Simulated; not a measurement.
The coordinates of a crystal:

```xyz
8
Lattice="6.5527 0.0000 0.0000 0.0000 6.5527 0.0000 0.0000 0.0000 6.5527" Properties=species:S:1:pos:R:3 pbc="T T T"
Hg    0.0000    0.0000    0.0000
Te    1.6382    1.6382    1.6382
Hg    0.0000    3.2764    3.2764
Te    1.6382    4.9145    4.9145
Hg    3.2764    0.0000    3.2764
Te    4.9145    1.6382    4.9145
Hg    3.2764    3.2764    0.0000
Te    4.9145    4.9145    1.6382
```

Summarise the structure in words.

The stoichiometry is HgTe. The lattice is face-centred cubic and the space group F-43m (No. 216). Among the common structure types it is zinc blende (sphalerite type). One cell contains 4 Hg, 4 Te, 8 atoms in all. About every Hg there are four Te in a tetrahedral arrangement at 2.84 Å. Each Te has four Hg in a tetrahedral arrangement at 2.84 Å. The bonds build a three-dimensional framework.

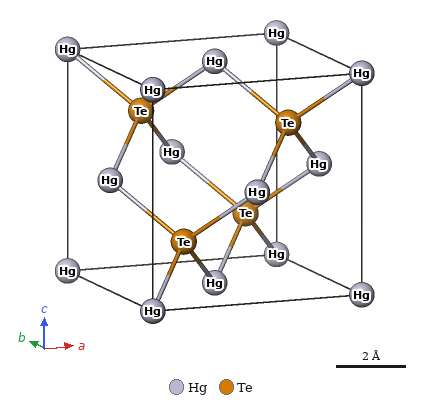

An orthographic ball-and-stick view of the structure, slightly off an axis. One conventional unit cell is framed, with atoms on its boundary repeated. Colours: mercury light grey, tellurium orange.

The structure comes from a structure as deposited in the Crystallography Open Database. The cell was then strained or its atoms displaced on purpose. The program was used for an electronic-structure calculation on it.

Run time: a run of the calculation behind this (2 atoms in its input) took 6.5 s on one thread of Intel Xeon Platinum 8488C (Sapphire Rapids), with a peak memory of 0.49 GiB. The command was `dft run input.yaml --threads 1 --pin off --max-ram 3072MiB --backend cpu --events-out ev --progress --plain --runs-dir out`. The host was shared, and the program was a development build.
